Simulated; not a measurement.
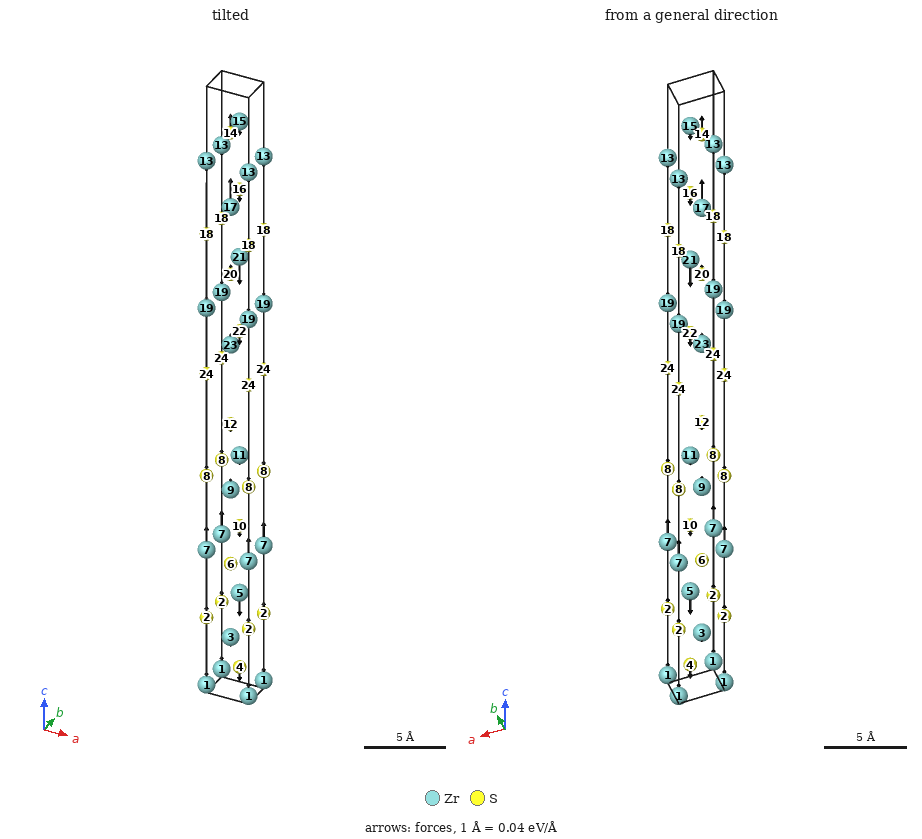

An orthographic spheres-only view of the structure, slightly off an axis and from a general direction. The wireframe shows the simulation cell. The arrows are the computed forces on the atoms.

System: ZrS. Level of theory and settings: DFT PBE, scalar-relativistic, plane waves, PAW, a 420 eV plane-wave basis, k-points on a 21×21×2 grid, Gaussian smearing of 0.1 eV, no spin polarisation.

Are the atoms in equilibrium?

Answer. No. The atoms still feel forces of up to about 0.055 eV/Å, above a usual threshold of 0.01 to 0.03 eV/Å.

Provenance: a structure based on an entry of the Crystallography Open Database. Earlier steps of the study may have refined or changed the cell and positions. A calculation with the program used it as input.

Cost: the PBE single point behind this (24 atoms in its input) took 4.2 min on 2 threads of Intel Xeon 6975P-C (Granite Rapids), with a peak memory of 3.8 GiB. The host was shared, and the program was a development build.
